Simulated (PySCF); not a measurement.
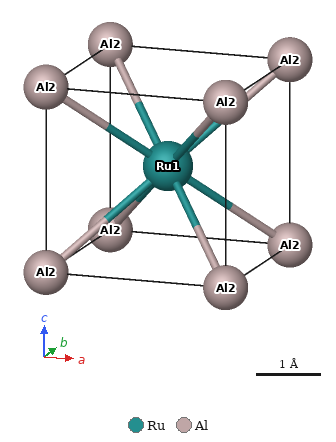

The structure as given in the input (ball-and-stick view of the cell of the calculation, seen slightly off an axis; atoms are numbered from 1 in the order of the input). Near neighbours in the crystal (not all of them lie inside the picture): Ru has 8 Al at 2.59 Å; Al has 8 Ru at 2.59 Å.

Run report: AlRu, tune calculation

System: AlRu (Pm-3m, 2 atoms in the cell).
Method: Kohn-Sham DFT of a periodic cell in Gaussian orbitals, PBE, DZVP-MOLOPT-SR/GTH-PBE, no spin polarisation (PySCF 2.14.0).

The structure derives from an entry of the Crystallography Open Database. It belongs to a series of runs on one base structure; here: solver = diis.

Input file
```python
import json
import numpy as np
from pyscf.pbc import gto, scf, dft, df

cell = gto.Cell()
cell.basis = {'Al': 'DZVP-MOLOPT-SR-GTH-q3', 'Ru': 'DZVP-MOLOPT-SR-GTH-q16'}
cell.pseudo = {'Al': 'GTH-PBE-q3', 'Ru': 'GTH-PBE-q16'}
cell.fromfile('AlRu.cif')
cell.ke_cutoff = 60  # hartree
cell.exp_to_discard = 0.02
cell.precision = 1e-08
cell.space_group_symmetry = True
cell.symmorphic = False
cell.max_memory = 26880  # MB
cell.verbose = 4
cell.build()

res = {}
kpts = cell.make_kpts([4, 4, 4], space_group_symmetry=True, time_reversal_symmetry=True)
cell.space_group_symmetry = False  # the mesh holds the operations; no search on the supercells of the integral code
mf = dft.KRKS(cell, kpts, xc='pbe')
mf = mf.multigrid_numint()
mf = mf.smearing(sigma=0.00183747, method='fermi')  # hartree
mf.conv_tol = 1e-07
mf.max_cycle = 100

mf.kernel()
res.update(converged=bool(mf.converged), e_tot=mf.e_tot, nelec=cell.nelectron, nao=cell.nao, mesh=list(map(int, cell.mesh)), a=cell.lattice_vectors().tolist(), coords=cell.atom_coords().tolist(),
           mo_energy=[np.real(x).tolist() for x in mf.mo_energy], mo_occ=[np.real(x).tolist() for x in mf.mo_occ])
res.update(e_free=mf.e_free, e_zero=mf.e_zero)
res.update(kpts=kpts.kpts_scaled_ibz.tolist(), weights=kpts.weights_ibz.tolist())
res['parts'] = {k: float(np.real(v)) for k, v in mf.scf_summary.items() if np.isscalar(v)}
json.dump(res, open('results.json', 'w'))
if not mf.converged:
    raise SystemExit('SCF not converged')

print('levels (eV)')
for i, kp in enumerate(res['kpts'][:40]):
    print('k %7.4f %7.4f %7.4f  ' % tuple(kp), ' '.join('%.3f' % (x * 27.211386) for x in res['mo_energy'][i][:15]))

mf = mf.to_khf()  # unfold to the whole mesh
kpts = mf.kpts
# Mulliken populations
dm, s = np.asarray(mf.make_rdm1()), np.asarray(mf.get_ovlp())
sites = cell.aoslice_by_atom()[:, 2:]
tot = np.einsum('kij,kji->i', dm, s).real / len(kpts)
res['mulliken'] = [cell.atom_charge(i) - tot[a0:a1].sum() for i, (a0, a1) in enumerate(sites)]
print('Mulliken charges', np.round(res['mulliken'], 5))
res['meta_lowdin'] = mf.mulliken_meta()[1].tolist()
res['done'] = True
json.dump(res, open('results.json', 'w'))
```

File AlRu.cif
```
data_AlRu
_cell_length_a 2.99160000
_cell_length_b 2.99160000
_cell_length_c 2.99160000
_cell_angle_alpha 90.00000000
_cell_angle_beta 90.00000000
_cell_angle_gamma 90.00000000
_space_group_name_H-M_alt 'P1'
_space_group_name_Hall 'P 1'
_space_group_IT_number 1
loop_
_space_group_symop_operation_xyz
'x,y,z'
loop_
_atom_site_label
_atom_site_type_symbol
_atom_site_symmetry_multiplicity
_atom_site_Wyckoff_symbol
_atom_site_fract_x
_atom_site_fract_y
_atom_site_fract_z
_atom_site_occupancy
Ru1 Ru 1 a 0.5000000000 0.5000000000 0.5000000000 1
Al1 Al 1 a 0.0000000000 0.0000000000 0.0000000000 1
```

Run on 4 threads of Arm Neoverse N1, 90 GiB of memory available, host not shared.

Launch command:
```bash
OMP_NUM_THREADS=4 python -u run.py > log
```

Output
```
UserWarning: Electron number 19 and spin 0 are not consistent in cell

  warnings.warn('Electron number %d and spin %d are not consistent '
Discarded 0 diffused primitive functions, 0 contracted functions
time reversal: False
k-points in IBZ                         weights
  0:  0.000000,  0.000000,  0.000000    1/64
  1:  0.500000,  0.000000,  0.000000    3/64
  2:  0.500000,  0.500000,  0.000000    3/64
  3:  0.500000,  0.500000,  0.500000    1/64
  4:  0.750000,  0.000000,  0.000000    6/64
  5:  0.750000,  0.500000,  0.000000    12/64
  6:  0.750000,  0.500000,  0.500000    6/64
  7:  0.750000,  0.750000,  0.000000    12/64
  8:  0.750000,  0.750000,  0.500000    12/64
  9:  0.750000,  0.750000,  0.750000    8/64

******** <class 'pyscf.pbc.scf.smearing.SmearingKsymAdaptedKRKS'> ********
method = SmearingKsymAdaptedKRKS
initial guess = minao
damping factor = 0
level_shift factor = 0
DIIS = <class 'pyscf.scf.diis.CDIIS'>
diis_start_cycle = 1
diis_space = 8
diis_damp = 0
SCF conv_tol = 1e-07
SCF conv_tol_grad = None
SCF max_cycles = 100
direct_scf = True
direct_scf_tol = 1e-13

******** PBC SCF flags ********
N kpts (BZ) = 64
N kpts (IBZ) = 10
Exchange divergence treatment (exxdiv) = ewald
    madelung (= occupied orbital energy shift) = 0.12547074865806737
    Total energy shift due to Ewald probe charge = -1/2 * Nelec*madelung = -1.19197211225
DF object = <pyscf.pbc.df.fft.FFTDF object>
XC functionals = pbe
small_rho_cutoff = 0
Uniform grid, mesh = [21 21 21]
Set gradient conv threshold to 0.000316228
nelec by numeric integration = 19.000000169656147
init E= -96.4132299583631
    sigma = 0.00183747  Optimized mu = 0.697033762273  entropy = 0.421898591434
nelec by numeric integration = 18.999999991239083
    Total E(T) = -96.3343136285323  Free energy = -96.3350888545371  E0 = -96.3347012415347
cycle= 1 E= -96.3343136285323  delta_E= 0.0789  |g|= 3.37  |ddm|= 15.8
    sigma = 0.00183747  Optimized mu = 0.460521622475  entropy = 0.0596876053861
nelec by numeric integration = 18.99999997590325
    Total E(T) = -94.1397722458287  Free energy = -94.139881920013  E0 = -94.1398270829209
cycle= 2 E= -94.1397722458287  delta_E= 2.19  |g|= 7.15  |ddm|= 23.2
    sigma = 0.00183747  Optimized mu = 0.601896431971  entropy = 0.176060686578
nelec by numeric integration = 18.999999985734622
    Total E(T) = -96.8270025727051  Free energy = -96.8273260789349  E0 = -96.82716432582
cycle= 3 E= -96.8270025727051  delta_E= -2.69  |g|= 0.563  |ddm|= 18.1
    sigma = 0.00183747  Optimized mu = 0.61846884457  entropy = 0.171866031805
nelec by numeric integration = 18.99999998689602
    Total E(T) = -96.8413515477613  Free energy = -96.8416673464388  E0 = -96.8415094471001
cycle= 4 E= -96.8413515477613  delta_E= -0.0143  |g|= 0.065  |ddm|= 1.46
    sigma = 0.00183747  Optimized mu = 0.615258872326  entropy = 0.170220740155
nelec by numeric integration = 18.99999998674117
    Total E(T) = -96.841551111453  Free energy = -96.8418638869565  E0 = -96.8417074992047
cycle= 5 E= -96.841551111453  delta_E= -0.0002  |g|= 0.00703  |ddm|= 0.192
    sigma = 0.00183747  Optimized mu = 0.615487853327  entropy = 0.170286037197
nelec by numeric integration = 18.99999998674935
    Total E(T) = -96.8415531626565  Free energy = -96.8418660581412  E0 = -96.8417096103989
cycle= 6 E= -96.8415531626565  delta_E= -2.05e-06  |g|= 0.00117  |ddm|= 0.0094
    sigma = 0.00183747  Optimized mu = 0.615539929954  entropy = 0.170300296892
nelec by numeric integration = 18.999999986751163
    Total E(T) = -96.8415531988345  Free energy = -96.841866120521  E0 = -96.8417096596778
cycle= 7 E= -96.8415531988345  delta_E= -3.62e-08  |g|= 1.12e-06  |ddm|= 0.00184
    sigma = 0.00183747  Optimized mu = 0.615539786181  entropy = 0.170300231397
nelec by numeric integration = 18.999999986751046
    Total E(T) = -96.8415531989554  Free energy = -96.8418661205216  E0 = -96.8417096597385
Extra cycle  E= -96.8415531989554  delta_E= -1.21e-10  |g|= 2.39e-06  |ddm|= 1.06e-05
converged SCF energy = -96.8415531989554
levels (eV)
k  0.0000  0.0000  0.0000   -58.444 -25.516 -25.516 -25.516 6.638 12.795 12.795 16.587 16.587 16.587 22.488 22.488 22.488 27.601 27.601
k  0.5000  0.0000  0.0000   -58.430 -25.726 -25.498 -25.498 10.482 10.814 13.639 14.802 14.802 16.861 18.701 24.126 27.812 27.812 29.193
k  0.5000  0.5000  0.0000   -58.414 -25.700 -25.700 -25.479 10.290 13.320 14.934 14.934 15.227 15.227 17.945 21.707 22.588 26.976 32.379
k  0.5000  0.5000  0.5000   -58.402 -25.677 -25.677 -25.677 11.710 11.710 11.710 18.033 18.033 18.820 20.778 20.778 20.778 25.009 25.009
k  0.7500  0.0000  0.0000   -58.437 -25.622 -25.507 -25.507 7.786 12.865 13.184 15.556 15.556 16.722 19.480 24.473 24.473 25.798 30.119
k  0.7500  0.5000  0.0000   -58.422 -25.713 -25.600 -25.489 10.579 11.682 14.232 14.732 15.007 15.949 18.537 23.765 23.968 28.022 28.900
k  0.7500  0.5000  0.5000   -58.408 -25.688 -25.688 -25.578 10.899 12.632 12.632 15.023 17.989 18.278 18.278 20.817 21.590 25.274 28.437
k  0.7500  0.7500  0.0000   -58.430 -25.613 -25.608 -25.498 8.791 12.939 13.624 14.746 15.622 15.879 19.868 21.751 26.248 26.431 30.610
k  0.7500  0.7500  0.5000   -58.415 -25.701 -25.590 -25.588 10.851 12.443 12.970 14.980 15.313 17.103 18.825 22.907 24.694 25.288 26.217
k  0.7500  0.7500  0.7500   -58.423 -25.604 -25.598 -25.598 9.619 13.404 13.404 15.021 15.123 15.123 21.741 21.741 22.656 28.106 29.613
Mulliken charges [-0.69675  0.69675]
 ** Mulliken pop on meta-lowdin orthogonal AOs **
 ** Mulliken pop  **
pop of  0 Ru 4s           1.98435
pop of  0 Ru 5s           0.68528
pop of  0 Ru 6s           0.00123
pop of  0 Ru 4px          1.99973
pop of  0 Ru 4py          1.99973
pop of  0 Ru 4pz          1.99973
pop of  0 Ru 5px          0.00731
pop of  0 Ru 5py          0.00731
pop of  0 Ru 5pz          0.00731
pop of  0 Ru 4dxy         1.58176
pop of  0 Ru 4dyz         1.58176
pop of  0 Ru 4dz^2        1.32382
pop of  0 Ru 4dxz         1.58176
pop of  0 Ru 4dx2-y2      1.32382
pop of  0 Ru 5dxy         0.00130
pop of  0 Ru 5dyz         0.00130
pop of  0 Ru 5dz^2        0.00805
pop of  0 Ru 5dxz         0.00130
pop of  0 Ru 5dx2-y2      0.00805
pop of  0 Ru 4f-3         0.00140
pop of  0 Ru 4f-2         0.00025
pop of  0 Ru 4f-1         0.00134
pop of  0 Ru 4f+0         0.00149
pop of  0 Ru 4f+1         0.00134
pop of  0 Ru 4f+2         0.00125
pop of  0 Ru 4f+3         0.00140
pop of  1 Al 3s           0.89237
pop of  1 Al 4s           0.00095
pop of  1 Al 3px          0.63745
pop of  1 Al 3py          0.63745
pop of  1 Al 3pz          0.63745
pop of  1 Al 4px          0.00250
pop of  1 Al 4py          0.00250
pop of  1 Al 4pz          0.00250
pop of  1 Al 3dxy         0.01531
pop of  1 Al 3dyz         0.01531
pop of  1 Al 3dz^2        0.01378
pop of  1 Al 3dxz         0.01531
pop of  1 Al 3dx2-y2      0.01378
 ** Mulliken atomic charges  **
charge of    0Ru =     -0.11332
charge of    1Al =      0.11332
```

Key numbers

| quantity | value |
| --- | --- |
| outcome | converged |
| space group (tolerance 0.01 Å) | Pm-3m (221) |
| electrons treated | 19 |
| free energy | −2635.2014 eV |
| total energy | −2635.1929 eV |
| Fermi energy | 16.750 eV |
| gap on the k-point mesh | none (metallic) |
| wall time | 59 s (CPU time 3 min) |
| peak memory | 0.87 GiB |

Remarks

Points of doubt noted for this run: coarse mesh; density mesh low for hard elements. The k-point mesh may be coarse for a cell of this size, so the results may not be converged.
